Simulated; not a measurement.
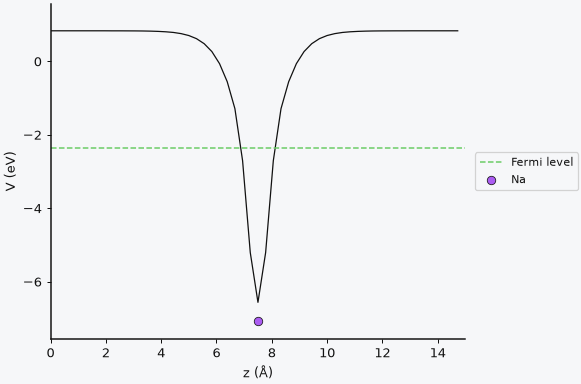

Plane-averaged electrostatic potential energy of an electron across the slab; circles at the bottom mark the heights of the atoms.

System: a (111) slab cut from NaBr (Fm-3m), of composition Na (not the bulk's), 1 atom in the cell, repeats removed: 3.

```xyz
1
Lattice="4.2670 0.0000 0.0000 -2.1335 3.6954 0.0000 0.0000 0.0000 15.0000" Properties=species:S:1:pos:R:3 pbc="T T T"
Na    2.1335    1.2318    7.5000
```

Computed with an electronic-structure code: DFT PBE, scalar-relativistic, plane waves, PAW, no spin polarisation, 6×6×1 k mesh, 420 eV cutoff, Gaussian smearing of 0.05 eV.

What is the work function?

Answer. The work function is 3.18 eV, the same on both faces. The two vacuum levels agree, so the slab has no net dipole along its normal.

How thick are slab and vacuum?

Answer. It is one flat layer of atoms in a cell 15.0 Å high.

The PBE single point behind this needed 1.4 s on one thread of Intel Xeon Platinum 8488C (Sapphire Rapids), with a peak memory of 0.42 GiB. The host was shared with other jobs. The program was a development build.
